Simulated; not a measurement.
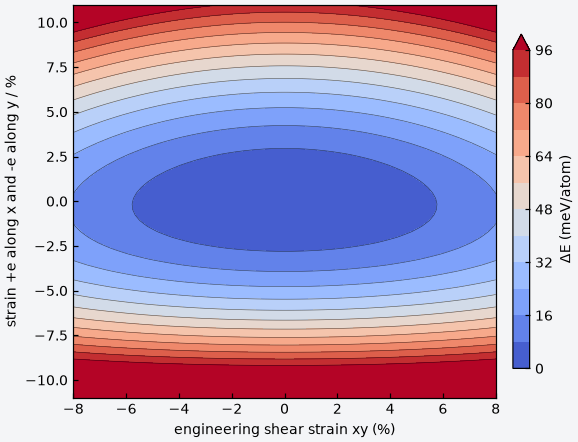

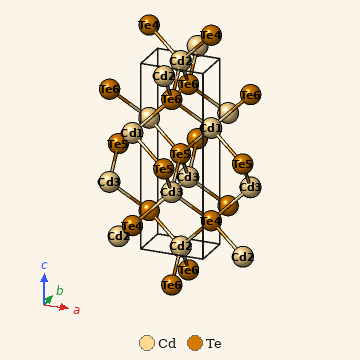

Energy landscape of CdTe (P3_121, No. 152; 6 atoms in the cell). The energy is mapped over two homogeneous strains (x along [1 0 0], y along [1 2 0], z along [0 0 1] of the conventional cell). Coordinates scanned: (1) engineering shear strain xy; (2) strain +e along x and -e along y. Nothing is relaxed (fractional coordinates fixed). Grid: 7 × 7 points; 28 points were computed and 21 follow by symmetry. Points are written as (first, second). Energies are in meV/atom, from the lowest grid point. Computed with DFT PBEsol, scalar-relativistic, plane waves, PAW. Settings: cutoff 420 eV, k-mesh 9×9×4 in the order of the run's cell vectors, gaussian smearing 0.03 eV, no spin polarisation.

Drawn: filled contours, one colour for all values above the top of the scale. Between grid points the surface is interpolated. The second picture is the structure at the lowest point

Question: Describe this landscape.

Answer: The lowest grid point is at (0.0 %, 0.0 %). It is the only kind of minimum in the scanned range. The highest grid point, (−8.0 %, −11.0 %), lies 148 meV/atom above the lowest. Round the minimum the two coordinates are nearly uncoupled.

Grid values (meV/atom):

```
second ↓, first →  −8.0  −5.3  −2.7  0.0  2.7  5.3  8.0
             11.0   119   105    97   94   97  105  119
              7.3    67    55    48   45   48   55   67
              3.7    31    20    14   12   14   20   31
              0.0    15     7     2    0    2    7   15
             −3.7    26    19    15   14   15   19   26
             −7.3    68    63    60   59   60   63   68
            −11.0   148   144   142  142  142  144  148
```

The input of one point:

```yaml
crystal:
  lattice:
    - [4.522599574, 0.0, 0.0]
    - [-2.261299787, 3.9166861222, 0.0]
    - [0.0, 0.0, 10.2671964247]
  atoms:
    - { symbol: Cd, position: [0.0, 0.494140096, 0.6666666667] }
    - { symbol: Cd, position: [0.505859904, 0.505859904, 0.0] }
    - { symbol: Cd, position: [0.494140096, 0.0, 0.3333333333] }
    - { symbol: Te, position: [0.0, 0.4971164622, 0.1666666667] }
    - { symbol: Te, position: [0.5028835378, 0.5028835378, 0.5] }
    - { symbol: Te, position: [0.4971164622, 0.0, 0.8333333333] }
basis:
  ecutwfc: 420
kpoints:
  mp_grid: { grid: [9, 9, 4] }
hamiltonian:
  xc: pbesol
  pseudopotentials: { kind: paw, paw: { folder: soft_1 } }
scf:
  occupations: { method: gaussian, width: 0.03 }
output:
  forces: true
  stress: true
  eigenvalues: true
```

The whole map (28 points run) took 22 min on 4 threads of Arm Neoverse V1, on a shared host.
